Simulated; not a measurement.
System: BiTe, space group Fm-3m (No. 225).

Structure:
```xyz
4
Lattice="3.2512 3.2512 0.0000 -3.2512 3.2512 0.0000 0.0000 0.0000 6.5024" Properties=species:S:1:pos:R:3 pbc="T T T"
Bi    0.0000    0.0000    0.0000
Bi    0.0000    3.2512    3.2512
Te    0.0000    3.2512    0.0000
Te    0.0000    0.0000    3.2512
```

How it was computed, with an electronic-structure code: energy, stress and cell of a relaxed crystal along a series of strains, atoms and what the cell freedom names relaxed within the symmetry; plane waves with PAW datasets, Γ-centred k mesh; energies extrapolated to zero smearing. Level: PBE, no spin polarisation.

```
       setting                          value
   wave cutoff                         420 eV
        k mesh                        12×12×8
   occupations                       Gaussian
smearing width                         0.1 eV
   strain kind                      isotropic
  cell freedom  cell held, all vectors scaled
```

Predict the energy change against strain. The strain takes the values −4.5, −3.0, −1.5, 0.0, 1.5, 3.0, 4.5 %.

The energy rises on both sides of the starting structure, which is therefore the lowest of these points. The energy change is 107 meV/atom at strain −4.5 % and 79 meV/atom at 4.5 %; the lowest computed point is at strain 0.0 % (0 meV/atom), in a single well. The solid is metallic at every point.

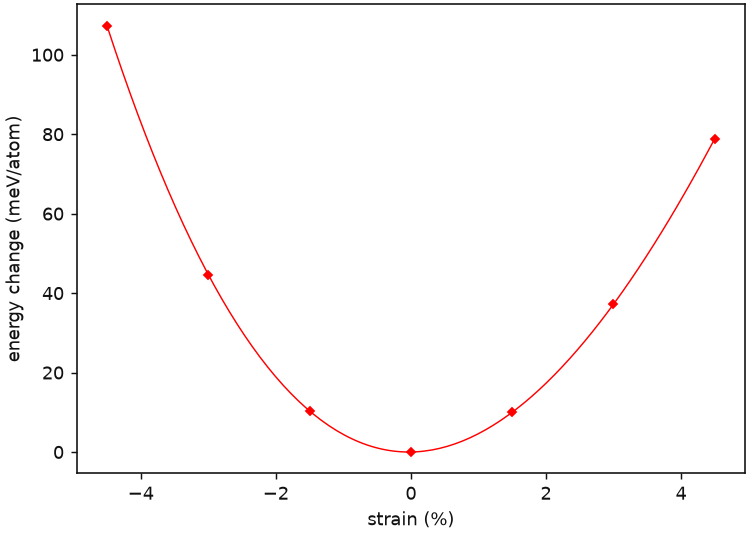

Timing: 7 timed runs behind this (PBE single point; inputs of 4 atoms) took 17 to 47 s of wall time each (median 20 s), on one thread of Arm Neoverse V1 or Intel Xeon 6975P-C (Granite Rapids). Launch command: `dft run input.yaml --threads 1 --pin off --max-ram 2560MiB --backend cpu --events-out ev --progress --plain --runs-dir out`. The hosts were shared, so the times are rough. The program was a development build.
